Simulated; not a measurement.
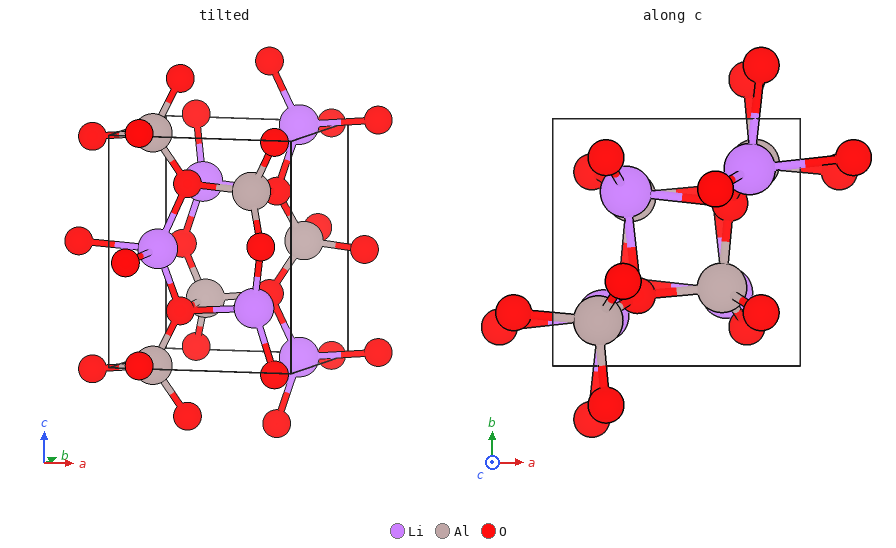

Crystal structure, ball-and-stick style, seen slightly off an axis and along the c axis. Thin lines show the conventional unit cell, with boundary atoms drawn in all their periodic places. Some neighbours outside the box are added. Cell: a = 5.19 Å, b = 5.19 Å, c = 6.36 Å, α = 90.00°, β = 90.00°, γ = 90.00°.

The structure is a measured structure from the Crystallography Open Database, scaled to 97.9 % of the listed volume; no relaxation was done. It was run through an electronic-structure code as a DFT input.

> In words:

The solid is LiAlO₂. The symmetry is that of P4_12_12 (No. 92), on a primitive tetragonal lattice. It has 16 atoms to the cell (4 Li, 4 Al, 8 O). Every Li atom has four O at about 1.9 to 2.2 Å as neighbours. The coordination shell of Al holds four O in a tetrahedral arrangement at about 1.7 to 1.8 Å. Each O atom is coordinated by two Li and two Al in a distorted tetrahedral arrangement (about 1.9 to 2.2 Å to Li, 1.7 to 1.8 Å to Al). The bonds build a three-dimensional framework.

The calculation: unnamed code, DFT, PAW plane waves, r2SCAN, with 500 eV cutoff, a 5×5×4 k-point mesh, Fermi-Dirac smearing of 0.031 eV, no spin polarisation.

> Predict the gap.

An insulator at this level, with a gap of 5.28 eV on the k-mesh.

> What net charge does each kind of atom have (Bader)?

Li +0.90 e; Al +2.56 e; O -1.73 e.

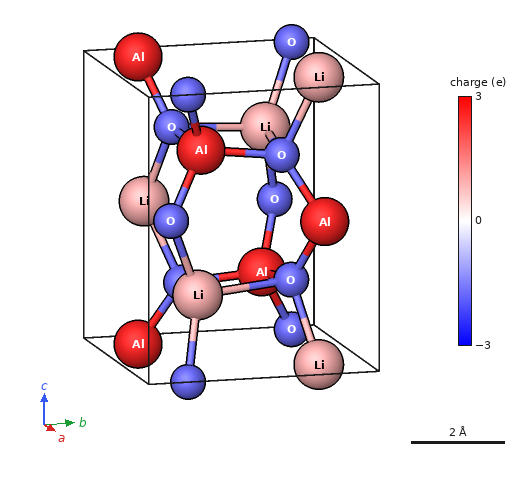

The atoms coloured by those charges. The run's cell of 16 atoms is drawn.

> Does this geometry sit at a stationary point of the energy?

No. The largest force is 1.24 eV/Å, on Al. The pressure is -0.2 GPa. The stress isn't hydrostatic: its largest component is 3.4 GPa in size.

The run behind this (16 atoms in its input) took 2.7 min (wall time) on one thread (processor not recorded). The program was a development build.
